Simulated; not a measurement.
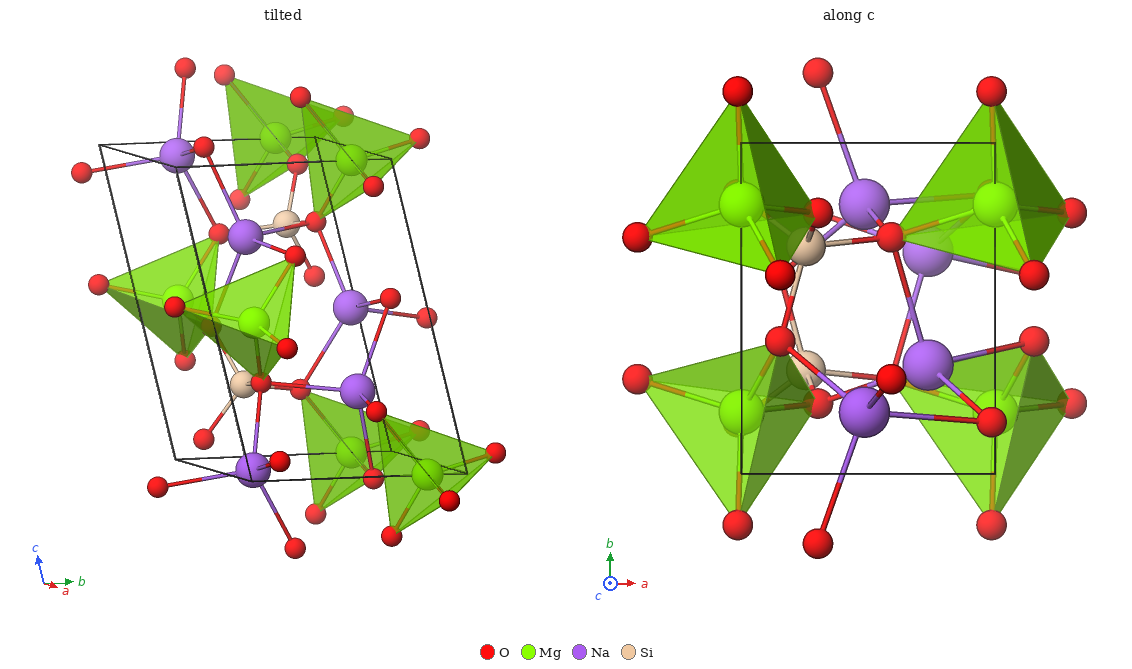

This polyhedral model is shown slightly off an axis and along the c axis. The wireframe shows the conventional unit cell. A few atoms beyond the faces are included. Cell: a = 5.21 Å, b = 5.43 Å, c = 8.68 Å, α = 90.00°, β = 126.84°, γ = 90.00°.

Shown is a structure as deposited in the Crystallography Open Database, scaled to 96.9 % of the listed volume, as it stood before any relaxation. It was run through an electronic-structure code as a DFT input.

**Caption:**

It has the composition Na2MgSiO4. It is primitive monoclinic, space group Pc (No. 7). It has 16 atoms to the cell (4 Na, 2 Mg, 2 Si, 8 O). The numbers of neighbours within bonding distance are Na 4, Mg 4, Si 4 and O 4.

Level of theory and settings: DFT, PAW plane waves, r2SCAN, 500 eV cutoff, k-points about 0.24 Å⁻¹ apart, Fermi-Dirac smearing of 0.041 eV, no spin polarisation.

**What is the band gap, if any?**

An insulator at this level, with a gap of 4.70 eV on the k-mesh.

**How are the electrons shared out in a Bader analysis?**

Na +0.87 e; Mg +1.74 e; Si +3.32 e; O -1.70 e.

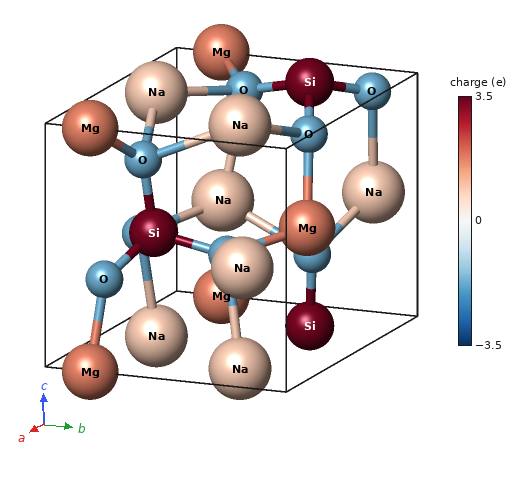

The atoms coloured by those charges. The run's cell of 16 atoms is drawn, so axes and origin can differ from the first picture.

**Has the structure come to rest?**

No. The largest force is 0.76 eV/Å, on O. The pressure is 4.4 GPa, so the cell would expand.

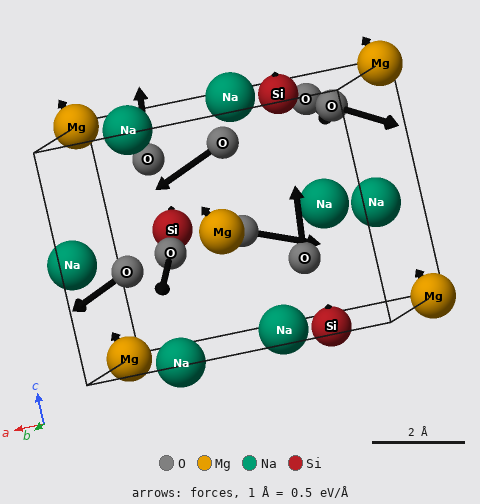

The forces as arrows. The run's cell of 16 atoms is drawn, so axes and origin can differ from the first picture.

The run behind this (16 atoms in its input) took 7.1 min (wall time) on one thread (processor not recorded). The program was a development build.
